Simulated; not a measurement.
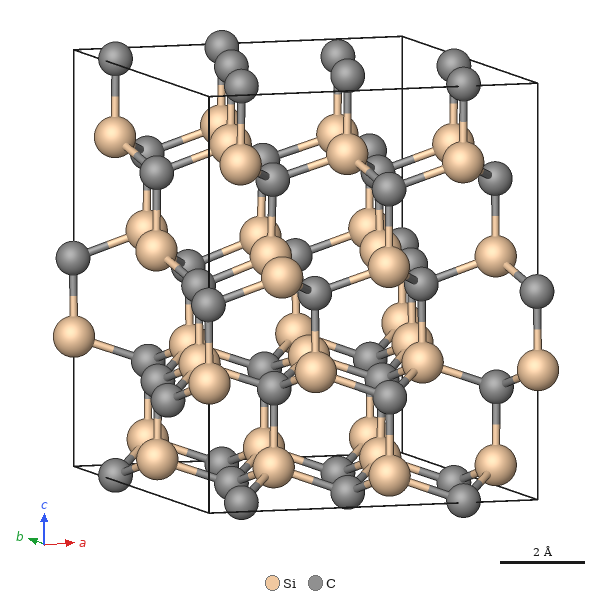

The figure gives a ball-and-stick picture of the atoms, viewed slightly off an axis. The supercell is outlined; an atom on or near a face, edge or corner is repeated at each equivalent position. The host is SiC, in a cell of 64 sites, and the cell carries a charge of +1.

Spot the defect.

A carbon vacancy. Around the empty site lie four Si at about 1.9 to 2.0 Å.

Level of theory: DFT PBE, scalar-relativistic, plane waves, PAW. Settings were 420 eV cutoff, a 2×2×2 mesh of k-points, Gaussian smearing of 0.01 eV, collinear spins.

Does the cell have a net magnetic moment?

Yes, a net moment of 1.0 μB per cell in this solution.

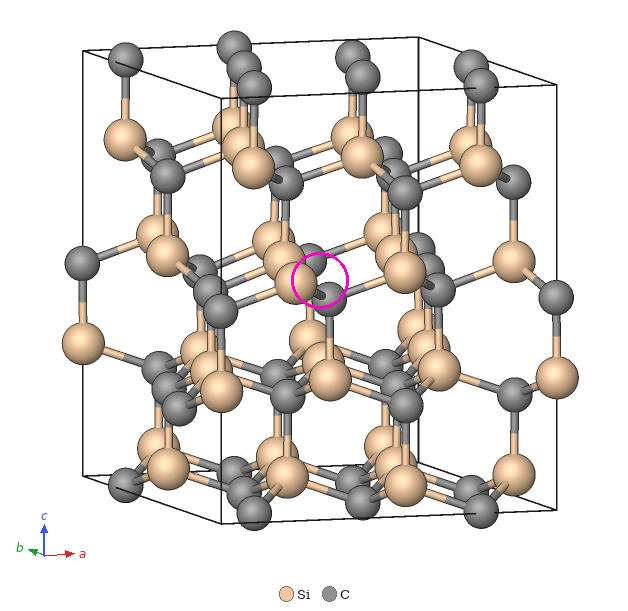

The same cell with a ring at the defect's site.

The atoms were relaxed in the host's cell with DFT PBE, scalar-relativistic, plane waves, PAW.

The PBE relaxation behind this (63 atoms in its input) took 81 s of wall time on 8 threads of Intel Xeon at 2.7 GHz, with a peak memory of 4.5 GiB. The machine was shared, so the time is rough. The program was a development build.
